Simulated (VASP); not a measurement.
## Two runs on Nb4N3

System: Nb4N3 (7 atoms in the cell).
Method of run 1: Kohn-Sham DFT of a periodic cell, PBE, VASP PAW PBE potentials, recommended, no spin polarisation (VASP 6.6.1).

The structure derives from a Materials Project entry. 

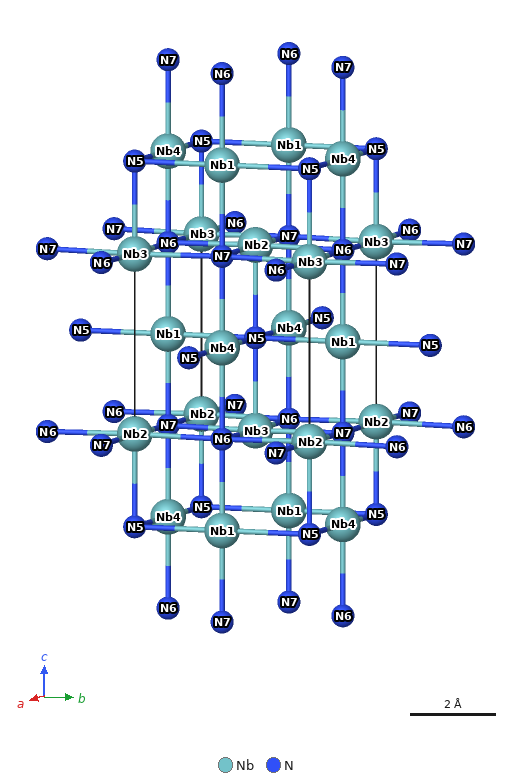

The structure (ball-and-stick view of the cell 2 times as large as that of the calculation, set on its symmetry axes, seen slightly off an axis; bonded neighbours outside the cell are drawn too; atoms are numbered from 1 in the order of the input).

**INCAR, run 1**
```
  PREC = Accurate
  ENCUT = 520
  EDIFF = 1E-7
  ISMEAR = -1
  SIGMA = 0.01
  LREAL = False
  LASPH = True
  NELM = 80
  ALGO = Normal
  ISIF = 2
  LWAVE = False
  LCHARG = False
  GGA = PE
  NBANDS = 42
```

**KPOINTS, run 1**
```
Automatic mesh
0
Gamma
  9 9 9
```

**POSCAR, run 1**
```
Nb4N3
1.0
   -2.2146050000      2.2146050000      4.3559040000
    2.2146050000     -2.2146050000      4.3559040000
    2.2146050000      2.2146050000     -4.3559040000
Nb N
4 3
Direct
    0.5000000000      0.0000000000      0.5000000000
    0.2538780000      0.2538780000      0.0000000000
    0.7461220000      0.7461220000      0.0000000000
    0.0000000000      0.5000000000      0.5000000000
    0.0000000000      0.0000000000      0.0000000000
    0.7500000000      0.2500000000      0.5000000000
    0.2500000000      0.7500000000      0.5000000000
```

Launched with:
```bash
cat potpaw_PBE.64/Nb_sv/POTCAR potpaw_PBE.64/N/POTCAR > POTCAR
mpirun -np 1 vasp_std > vasp.out
```

Hardware: 1 thread of Intel Xeon (Emerald Rapids), 360 GiB of memory available, shared host.

**OSZICAR and lines of OUTCAR (run 1)**
```
N       E                     dE             d eps       ncg     rms          rms(c)
DAV:   1     0.857968854353E+03    0.85797E+03   -0.36679E+04  6300   0.168E+03
DAV:   2    -0.290714756043E+01   -0.86088E+03   -0.83896E+03  7412   0.688E+02
DAV:   3    -0.785123964560E+02   -0.75605E+02   -0.74300E+02 10368   0.159E+02
DAV:   4    -0.833715740800E+02   -0.48592E+01   -0.48044E+01 10504   0.353E+01
DAV:   5    -0.836193987090E+02   -0.24782E+00   -0.24702E+00 10104   0.802E+00    0.224E+01
DAV:   6    -0.733129220317E+02    0.10306E+02   -0.66895E+01  8856   0.391E+01    0.816E+00
DAV:   7    -0.730433499734E+02    0.26957E+00   -0.60944E+00  9904   0.119E+01    0.457E+00
DAV:   8    -0.730147662178E+02    0.28584E-01   -0.57193E-01  8824   0.407E+00    0.173E+00
DAV:   9    -0.730148502783E+02   -0.84061E-04   -0.13457E-01 10808   0.263E+00    0.712E-01
DAV:  10    -0.730129053335E+02    0.19449E-02   -0.26698E-02 10120   0.120E+00    0.445E-01
DAV:  11    -0.730126808891E+02    0.22444E-03   -0.79514E-03  9584   0.583E-01    0.102E-01
DAV:  12    -0.730128085702E+02   -0.12768E-03   -0.56657E-04 10280   0.168E-01    0.455E-02
DAV:  13    -0.730127959537E+02    0.12617E-04   -0.58396E-05  9240   0.646E-02    0.200E-02
DAV:  14    -0.730127933800E+02    0.25737E-05   -0.67029E-06 11560   0.170E-02    0.568E-03
DAV:  15    -0.730127922930E+02    0.10870E-05   -0.16312E-06 10064   0.967E-03    0.182E-03
DAV:  16    -0.730127920813E+02    0.21168E-06   -0.24480E-07  6280   0.315E-03    0.590E-04
DAV:  17    -0.730127919968E+02    0.84518E-07   -0.41997E-08  5392   0.216E-03
   1 F= -.73012792E+02 E0= -.73012387E+02  d E =-.810921E-03
[... from OUTCAR:]
  free energy    TOTEN  =       -73.01279200 eV
  energy without entropy =      -73.01198108  energy(sigma->0) =      -73.01238654
 E-fermi :  12.4226     XC(G=0): -12.9282     alpha+bet :-19.2872
  free  energy   TOTEN  =       -73.0127919968 eV
  energy  without entropy=      -73.0119810759  energy(sigma->0) =      -73.01238654
```

For run 2 the input was changed thus:
```diff
-  SIGMA = 0.01
+  SIGMA = 0.2
```

Predict how the results change.

The energy of run 2 (smearing taken to zero) is 1.3 meV per atom higher, which measures how much it depends on this numerical setting. The pressure goes from −5.54 to −5.07 GPa. The largest force goes from 0.007 to 0.078 eV/Å. The number of SCF iterations is the same.

**OSZICAR and lines of OUTCAR (run 2)**
```
N       E                     dE             d eps       ncg     rms          rms(c)
DAV:   1     0.857885025602E+03    0.85789E+03   -0.36679E+04  6300   0.168E+03
DAV:   2    -0.307076719589E+01   -0.86096E+03   -0.83887E+03  7412   0.688E+02
DAV:   3    -0.786978683785E+02   -0.75627E+02   -0.74265E+02 10368   0.159E+02
DAV:   4    -0.835594255016E+02   -0.48616E+01   -0.48158E+01 10504   0.354E+01
DAV:   5    -0.838093450555E+02   -0.24992E+00   -0.24889E+00 10104   0.803E+00    0.224E+01
DAV:   6    -0.735057371808E+02    0.10304E+02   -0.67205E+01  8848   0.391E+01    0.820E+00
DAV:   7    -0.732314533402E+02    0.27428E+00   -0.61621E+00  9920   0.119E+01    0.456E+00
DAV:   8    -0.732059736716E+02    0.25480E-01   -0.56562E-01  8832   0.419E+00    0.179E+00
DAV:   9    -0.732068213160E+02   -0.84764E-03   -0.14903E-01 10704   0.292E+00    0.786E-01
DAV:  10    -0.732030691966E+02    0.37521E-02   -0.43112E-02 10056   0.146E+00    0.453E-01
DAV:  11    -0.732027563830E+02    0.31281E-03   -0.87377E-03  9784   0.625E-01    0.130E-01
DAV:  12    -0.732029470484E+02   -0.19067E-03   -0.83608E-04 10160   0.197E-01    0.467E-02
DAV:  13    -0.732029269133E+02    0.20135E-04   -0.92977E-05  9536   0.757E-02    0.199E-02
DAV:  14    -0.732029254017E+02    0.15116E-05   -0.78645E-06 11704   0.170E-02    0.533E-03
DAV:  15    -0.732029242484E+02    0.11533E-05   -0.24711E-06  9744   0.114E-02    0.152E-03
DAV:  16    -0.732029241185E+02    0.12987E-06   -0.24602E-07  5464   0.299E-03    0.586E-04
DAV:  17    -0.732029240346E+02    0.83989E-07   -0.11547E-07  5376   0.218E-03
   1 F= -.73202924E+02 E0= -.73003627E+02  d E =-.398594E+00
[... from OUTCAR:]
  free energy    TOTEN  =       -73.20292403 eV
  energy without entropy =      -72.80433000  energy(sigma->0) =      -73.00362702
 E-fermi :  12.4489     XC(G=0): -12.9273     alpha+bet :-19.2872
  free  energy   TOTEN  =       -73.2029240346 eV
  energy  without entropy=      -72.8043300007  energy(sigma->0) =      -73.00362702
```

**The two runs side by side**

```csv
quantity,run 1,run 2
outcome,converged,converged
free energy per atom (eV),−10.4304,−10.4576
"energy per atom, smearing taken to zero (eV)",−10.4303,−10.4291
gap on the mesh (eV),0.00,0.00
pressure (GPa),−5.54,−5.07
largest force (eV/Å),0.007,0.078
SCF iterations,17,17
irreducible k-points,75,75
plane waves at Γ,2318,2318
```

For both runs: The cell holds an odd number of electrons but the run has no spin polarisation. For run 1: The cell is under a tension of 5.5 GPa at this level, so it is not at its volume of zero pressure. For run 2: The settings depart from the standard set-up of this series, which can bear on the numbers.

Time and hardware: of two timed runs behind this (PBE single point; inputs of 7 atoms), the shorter took 5.1 min of wall time and the longer 5.4 min, on one MPI rank of Intel Xeon Platinum 8559C (Emerald Rapids). The machines were shared, so the times are rough.
